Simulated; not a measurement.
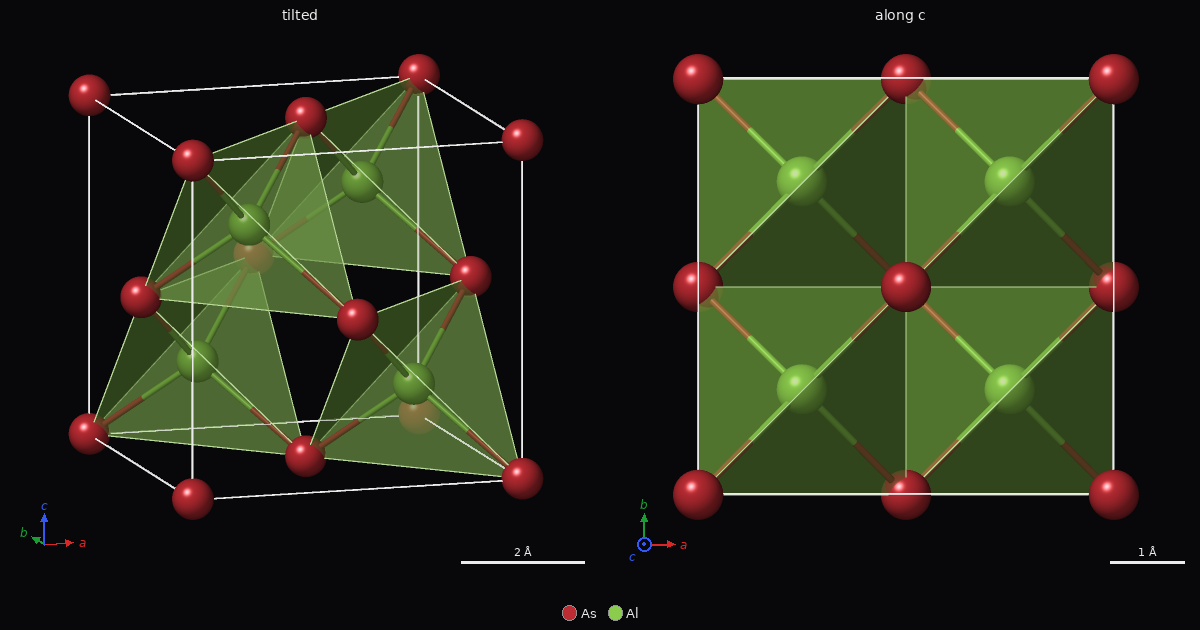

Structure drawing (polyhedral), viewed slightly off an axis and along the c axis. The frame is the drawn cell (a repeat of the simulation cell); atoms at its boundary are shown with their periodic copies.

AlAs, a = 5.66 Å, b = 5.66 Å, c = 5.66 Å, α = 90.00°, β = 90.00°, γ = 90.00°.

Method used: DFT PBE, scalar-relativistic, plane waves, PAW. It ran with wavefunction cutoff 420 eV, k-points about 0.24 Å⁻¹ apart, Gaussian smearing of 0.05 eV, no spin polarisation.

Question: Classify it as metallic or gapped, with the value.

Answer: A semiconductor at this level, with a gap of 1.37 eV on the k-mesh (the true edges may lie between mesh points, so the gap can be somewhat smaller).

Question: Under what pressure is the structure?

Answer: The computed pressure is 2.6 GPa (compressed: it would expand).

The model was built from a structure as deposited in the Crystallography Open Database. The cell was then strained or its atoms displaced on purpose. It went into a calculation with the program.

Cost: the PBE single point behind this (2 atoms in its input) took 5.4 s of wall time on one thread (processor not recorded). The program was a development build.
